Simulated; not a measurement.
# Single-point calculation, with input and output: ReSi23C24 (part 1 of 2)

The run: single-point calculation of ReSi23C24 (defect cell, 48 atoms in the cell). Method and program: DFT PBE, scalar-relativistic, plane waves, PAW, spin-polarised.

The structure derives from an entry of the Crystallography Open Database.

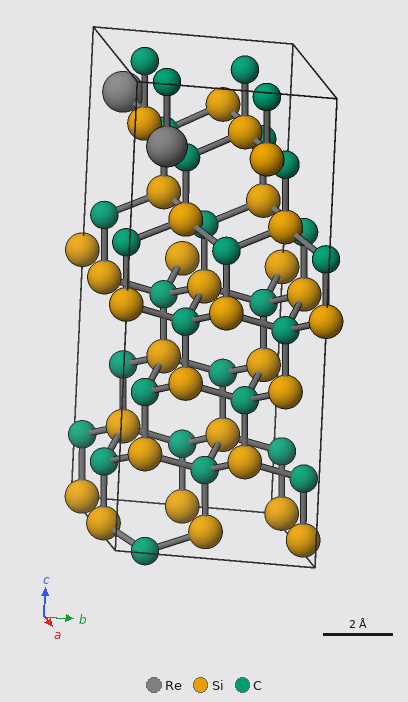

Figure 1. The input geometry (ball-and-stick view of the cell of the calculation, seen slightly off an axis). An atom can appear more than once, as a periodic image.

The input
```yaml
crystal:
  lattice:
    - [-6.1556, 0.0, 0.0]
    - [-3.0778, -5.335, 0.0]
    - [-3.0778, 0.0, 15.1219]
  atoms:
    - { symbol: Re, position: [0.9835599191, 0.1672571156, 0.8658082567] }
    - { symbol: Si, position: [0.4891336038, 0.1645168801, 0.8573652711] }
    - { symbol: Si, position: [0.9850553093, 0.6685781003, 0.8573836688] }
    - { symbol: Si, position: [0.4891347614, 0.6685776301, 0.8573897751] }
    - { symbol: Si, position: [0.9042344851, 0.8340906449, 0.3576037754] }
    - { symbol: Si, position: [0.4042978398, 0.8342772312, 0.3572920811] }
    - { symbol: Si, position: [0.9046243173, 0.3336302475, 0.3575583344] }
    - { symbol: Si, position: [0.4043495597, 0.3336310069, 0.3575595807] }
    - { symbol: Si, position: [0.9877437952, 0.5012800278, 0.5234039829] }
    - { symbol: Si, position: [0.4885392444, 0.5006987258, 0.5223952584] }
    - { symbol: Si, position: [0.9876915067, 0.0003813606, 0.5235245063] }
    - { symbol: Si, position: [0.488572788, 0.0003822055, 0.5235248433] }
    - { symbol: Si, position: [0.732421657, 0.5078225215, 0.0275139882] }
    - { symbol: Si, position: [0.2378277101, 0.5004733936, 0.0240398092] }
    - { symbol: Si, position: [0.7325121168, 0.9967447398, 0.0274966551] }
    - { symbol: Si, position: [0.2434453389, 0.9967331603, 0.0274972568] }
    - { symbol: Si, position: [0.7380299843, 0.8340241648, 0.6900721086] }
    - { symbol: Si, position: [0.2392638954, 0.8333635192, 0.6882410222] }
    - { symbol: Si, position: [0.7383001599, 0.3343724884, 0.6881652743] }
    - { symbol: Si, position: [0.2392963176, 0.3343757486, 0.688164618] }
    - { symbol: Si, position: [0.8209189219, 0.1671188001, 0.1912201993] }
    - { symbol: Si, position: [0.3202116481, 0.1673717146, 0.1923703217] }
    - { symbol: Si, position: [0.820524134, 0.6669728067, 0.1925177173] }
    - { symbol: Si, position: [0.3201517684, 0.6669770656, 0.1925185475] }
    - { symbol: C, position: [0.9248941057, 0.501691351, 0.6486546099] }
    - { symbol: C, position: [0.4263447423, 0.5008467845, 0.6466048073] }
    - { symbol: C, position: [0.9249318308, 1.0002776668, 0.6487266689] }
    - { symbol: C, position: [0.4262116691, 1.0002710719, 0.6487271452] }
    - { symbol: C, position: [0.6726914486, 0.5028077255, 0.1519713703] }
    - { symbol: C, position: [0.1749486577, 0.5004409282, 0.1498376245] }
    - { symbol: C, position: [0.6727797518, -0.0008798939, 0.1519344442] }
    - { symbol: C, position: [0.1763375554, -0.0008831183, 0.151931657] }
    - { symbol: C, position: [0.9186207372, 0.1672371019, 0.9957200306] }
    - { symbol: C, position: [0.4255003365, 0.1663534525, 0.9828328729] }
    - { symbol: C, position: [0.9242713664, 0.6675777021, 0.9828347196] }
    - { symbol: C, position: [0.4254932583, 0.6675658452, 0.9828380111] }
    - { symbol: C, position: [0.8420205569, 0.8341670066, 0.4819606882] }
    - { symbol: C, position: [0.3418951756, 0.8345617307, 0.4818255898] }
    - { symbol: C, position: [0.8426264704, 0.3335317814, 0.4819682662] }
    - { symbol: C, position: [0.3420485593, 0.3335305917, 0.4819699921] }
    - { symbol: C, position: [0.6753427764, 0.8339728235, 0.815497648] }
    - { symbol: C, position: [0.1806239347, 0.8267047455, 0.8122055154] }
    - { symbol: C, position: [0.6697908744, 0.3376399138, 0.8121391661] }
    - { symbol: C, position: [0.1806041344, 0.337664925, 0.8121420089] }
    - { symbol: C, position: [0.7584150602, 0.1672046125, 0.3161277177] }
    - { symbol: C, position: [0.2579131248, 0.167829048, 0.3165109974] }
    - { symbol: C, position: [0.758736375, 0.6668266277, 0.3167907291] }
    - { symbol: C, position: [0.2578104909, 0.666826248, 0.3167919112] }
magnetization:
  spin_polarized: true
basis:
  ecutwfc: 420
  fft_grid_basis: typed
kpoints:
  mp_grid: { grid: [2, 2, 2] }
hamiltonian:
  xc: pbe
  pseudopotentials: { kind: paw }
scf:
  occupations: { method: gaussian, width: 0.05 }
  n_extra_bands: 18
output:
  forces: true
  stress: false
  eigenvalues: true
  bader: false
  write_density: false
  volumetric_format: npy
  populations: true
  band_densities:
    - { e_range: [-0.25, 0.25] }
    - { e_range: [-1.2, 0.0] }
    - { e_range: [0.0, 1.2] }
  dos:
    e_range: [-30, 8]
    de: 0.02
    method: { smearing: { sigma: 0.03, scheme: gaussian } }
    projected: { site_lists: { C: [C], Re: [Re], Si: [Si] } }
checkpoint:
  read: start.run
  write: ck
  compress: false
  write_wavefunctions: false
  write_every: 100000
```

Machine: 4 threads of Intel Xeon (Granite Rapids), 32 GiB of memory available, shared host.

Command:
```bash
dft run input.yaml --threads 4 --pin off --max-ram 10240MiB --backend cpu --events-out ev --progress --plain --runs-dir out
```

What the program printed
```
Warning: checkpoint.read: spin seed differs: saved e5b1bc24a072…, current 083a080d8c0e…; the loaded state replaces the seed-built initial guess (but the starting_ns of a DFT+U solve that opens without the state's occupation matrices), so the run may converge into the producing seed's basin, or, where the symmetry group that follows from this deck's starting moments and starting_ns does not hold the saved magnetisation, lose that magnetisation at its first build. Where atoms have moved since the state was saved, this difference can also decide whether moments are moved with them. A self-consistent run of this deck without the state starts from its starting moments and, under a DFT+U term, its starting_ns
scf.n_extra_bands = 18 over 102 filled bands (N_el = 203.0): the run solves 120 bands
Engine: dft, x86_64-unknown-linux-gnu
Pseudopotentials: kind: paw
Pseudopotential: Re, paw, valence charge 15, recommended cutoff 420 eV (normal), Re.paw
Pseudopotential: Si, paw, valence charge 4, recommended cutoff 420 eV (normal), Si.paw
Pseudopotential: C, paw, valence charge 4, recommended cutoff 420 eV (normal), C.paw
Functional definition: PBE
  parameter kappa = 0.804
  parameter beta = 0.06672455060314922
  exchange = pbe_x(kappa = kappa, mu = beta*pi^2/3)
  correlation = pbe_c(beta = beta)
Crystal: 48 atoms, lattice volume = 496.605 Å³
Basis set: ecut = 420 eV, 9737 PW (Γ), exchange–correlation on 90×90×216 points (8 copies of the dense FFT grid, shifted against one another)
Bands: 120, of which v1, the nominal top of the filled ones, is band 102 counted from 1 (101 counted from 0)
Symmetry: 1 space group operations
Space group: P1 (ITA 1), of the structure as read, at distance tolerance 7.9e-5 Å
k-points: 8
Non-local potential: Re, projectors of the file, l = 0: 3, l = 1: 2, l = 2: 2, l = 3: 1
Non-local potential: Si, projectors of the file, l = 0: 2, l = 1: 2, l = 2: 2
Non-local potential: C, projectors of the file, l = 0: 2, l = 1: 2, l = 2: 1
PAW form: soft (Blöchl's): semilocal exchange-correlation on the pseudo side does not see the compensation charge
PAW one-centre angular grid: Re, 590 points (default); XC on 64 Gauss nodes
PAW one-centre angular grid: Si, 110 points (default); XC on 64 Gauss nodes
PAW one-centre angular grid: C, 110 points (default); XC on 64 Gauss nodes
Initial density: read from a saved state, or passed on in memory by an earlier SCF of this step, an earlier step, the calling program or the single point that the run made first
Stability of the state it starts from, as read at its close in the collinear treatment: not read negative (Ritz values of 1 − χ₀K, real part plus size of imaginary part, from 0.96 to 0.98, by its mixing steps under no symmetry); its run was given moments
Initial wavefunctions: pseudopotential atomic-orbital guess
Functional: x = pbe(κ = 0.804, μ = 0.2195149727645171), c = pbe(β = 0.06672455060314922)
iter 1 solved again at ethr=2.37e-7 eV; its pass at ethr=3.10e-3 eV (dr2=4.82e-4 eV) is discarded
SCF iter   1: F=—  HF=-31518.014480 eV  |F-HF|=—  |Δ(HF+E_count)|=         —  Δρ=7.05e-7 (↑7.05e-7 ↓6.87e-7)  dr2=1.36e-8  dr2_m=1.74e-11  M=-0.000 μB ∫|m|=0.000 μB  β_m=0.30  ethr=2.37e-7  ⟨swp⟩=3.5  Hψ=14426  notcnv=0
eigensolver tolerance schedule: the retry pair's looser diagonalisation over-reported the residual by 35513.29 of it (diagonalisation noise at an unbounded share of the residual, at the tolerance the schedule requests for it); recorded, not acted on — ethr = c·dr2/N_el stays at c = 1.0e-1
preconditioner: auto → Resta (q_TF=auto, 2.350 Å⁻¹)  ε∞=6.8  [insulator: Δε(μ)=0.306 eV  Ē_g=9.689 eV  σ=0.050 eV  W_gap=1.00  n_scr=102 (ndim 8)  ℏωp=23.3 eV  f_vac=0.000  D(μ)=0.00/eV (n_scr^D=0)  ε∞_Penn≈6.8]
spin=Collinear: Resta preconditioning applied to the charge; magnetization (m = ρ↑ − ρ↓) channel mixes plain (no charge-response kernel on spin).
SCF iter   2: F=—  HF=-31518.014794 eV  |F-HF|=—  |Δ(HF+E_count)|=   3.14e-4  Δρ=5.33e-7 (↑5.33e-7 ↓5.14e-7)  dr2=8.49e-9  dr2_m=1.00e-11  M=-0.000 μB ∫|m|=0.000 μB  β_m=0.56  ethr=6.68e-12  ⟨swp⟩=10.5  Hψ=9032  notcnv=0
SCF iter   3: F=-31518.014794 eV  HF=-31518.014794 eV  |F-HF|=1.26e-9  |Δ(HF+E_count)|=   2.26e-9  Δρ=3.13e-7 (↑3.09e-7 ↓3.13e-7)  dr2=2.48e-9  dr2_m=3.02e-12  M=-0.000 μB ∫|m|=0.000 μB  ethr=4.18e-12  ⟨swp⟩=1.0  Hψ=4778  notcnv=0
SCF 1 converged in 3 iterations: F = -31518.014794 eV  dr2 = 2.48e-9
  greatest PAW one-centre occupation: 1.000 electrons in one spin orbital (limit 2), on the Re atom at site 0 (counted from 0), in its partial waves of l = 0
SCF converged after 3 iterations
Magnetization: -0.0000 μB (101.5000 up, 101.5000 down)
Absolute magnetization: 0.0000 μB (∫|ρ↑−ρ↓|, with the PAW one-centre terms)
Spin contamination: 0.0000 ħ² per cell (⟨S²⟩ above its minimum at these occupations)
Per-site moments (μB) at R_I (Å): [(-8.065046942703807e-8, 0.8103615535424904), (-9.56647639396339e-9, 0.7728849136701047), (-9.485530880166099e-9, 0.772760618214003), (-1.0599145760908195e-8, 0.772776811745414), (-2.3450787951087068e-8, 0.7757115480972848), (-2.668780561542229e-8, 0.7768133493753925), (-2.39047876741131e-8, 0.7753859698724238), (-2.329010907376482e-8, 0.7753834369689184), (-2.458507766120215e-8, 0.776854823834394), (-2.2832501645804508e-8, 0.7747923752610346), (-2.4490635710954457e-8, 0.7762521533413622), (-2.433415190577939e-8, 0.7762497021816639), (-1.3192555278218164e-8, 0.7753165061699065), (-3.561802135171618e-8, 0.7785934567629907), (-1.1870365596158006e-8, 0.7751427274944602), (-1.1718803572261351e-8, 0.7751448769490722), (-2.0484801869758756e-8, 0.7754155196937532), (-3.778482350304949e-10, 0.7734025400523479), (4.3192027143432686e-12, 0.7734553721660425), (-4.105145449062958e-11, 0.7734797912870219), (-2.5262133661803217e-8, 0.7781112956971642), (-2.1417258445385788e-8, 0.7732928410741403), (-2.159031129866659e-8, 0.773344962120519), (-2.2261923180250116e-8, 0.7733364795163267), (6.007614206314358e-8, 0.7751748225660714), (5.0676075763829355e-8, 0.7747923752610346), (6.174985469849074e-8, 0.7750409444691979), (6.31716487558081e-8, 0.7750590673160015), (9.436690749135555e-8, 0.7733364795163267), (6.823273476180681e-8, 0.7794599903237212), (8.84528088096596e-8, 0.7732928410741403), (9.138036875413912e-8, 0.7732946265335962), (-1.9233449588512836e-8, 0.7751427274944602), (1.2102651412786735e-7, 0.7762050462552604), (1.285798968479796e-7, 0.7760608866391354), (1.2634705648257598e-7, 0.7760563209721261), (9.045891611497318e-8, 0.7757115480972848), (8.398664024420423e-8, 0.7768133493753925), (8.904218543426545e-8, 0.7760423847265139), (8.798669922302421e-8, 0.7760453625751228), (1.4459663837699689e-7, 0.772760618214003), (-3.150306120193651e-8, 0.7734025400523479), (-3.813462064196165e-8, 0.7734553721660425), (-3.724065109283636e-8, 0.7734797912870219), (5.870676122962839e-8, 0.7773916081053309), (8.556754866763612e-8, 0.774363343641993), (8.168837155471189e-8, 0.7751885563219979), (8.236767475912688e-8, 0.7751907657455884)]
Free energy (F): -31518.014794 eV
Harris-Foulkes:  -31518.014794 eV  (|F-HF|=1.26e-9)
Internal energy: -31518.014793 eV  (E = F + TS)
E sigma→0 (E₀):  -31518.014793 eV
Entropy (-TS):   -0.000001 eV (-0.000 meV/atom)
Fermi energy:    11.652665 eV
--- Per-component energies (eV) ---
  E_band       = 479.085701
  E_kinetic    = 3768.451791
  E_local      = -4567.800051  (includes V_loc(G=0)·N_el)
  E_nonlocal   = 1271.516378
  E_hartree    = 1626.709502
  E_xc         = -2881.222864
  E_vxc        = -2882.608475  (∫ρ·V_xc dr)
  E_paw        = -22837.868000  (= ΣΔE_a)
  E_vpaw       = -363.894013  (= ΣTr[D̂ρ^β])
  E_aug_tail   = 0.000229  (compensation charges beyond the density's cutoff)
  E_ewald      = -7897.801777
  E_smearing   = -0.000001  (= −TS)
  E_closure    = -0.000000  (closes the sum)
  Σ components = -31518.014794   (vs F -31518.014794, Δ=0.00e0)
```

Time and hardware: the run behind this (48 atoms in its input, 3 SCF iterations) took 64 s on 4 threads of Intel Xeon 6975P-C (Granite Rapids). The machine was shared with other jobs. The program was a development build.
